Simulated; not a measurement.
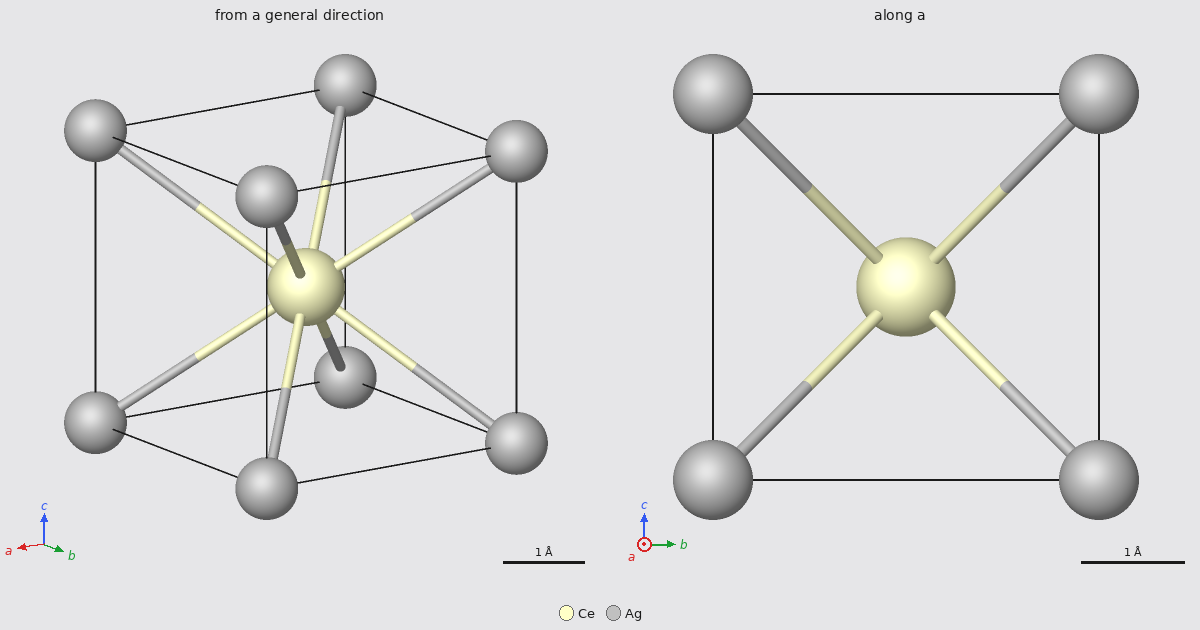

Shown here is a ball-and-stick view of the crystal, taken from a general direction and along the a axis. The lines enclose the conventional unit cell; boundary atoms appear with their images.

The composition is CeAg.

**What structure family is shown?**

Caesium chloride (CsCl, B2) type.

**Give the coordination environment of Ce.**

Each Ce has eight Ag in a cubic arrangement at about 3.3 Å.

**In how many dimensions do the bonds extend?**

The bonds build a three-dimensional framework.

The starting point was a structure as deposited in the Crystallography Open Database. Earlier steps of the study may have refined or changed the cell and positions. A calculation with the program used it as input.

Timing: the run behind this (2 atoms in its input) needed 1.9 min of wall time on 3 threads of Arm Neoverse V1, with a peak memory of 0.94 GiB. The host was shared, and the program was a development build.
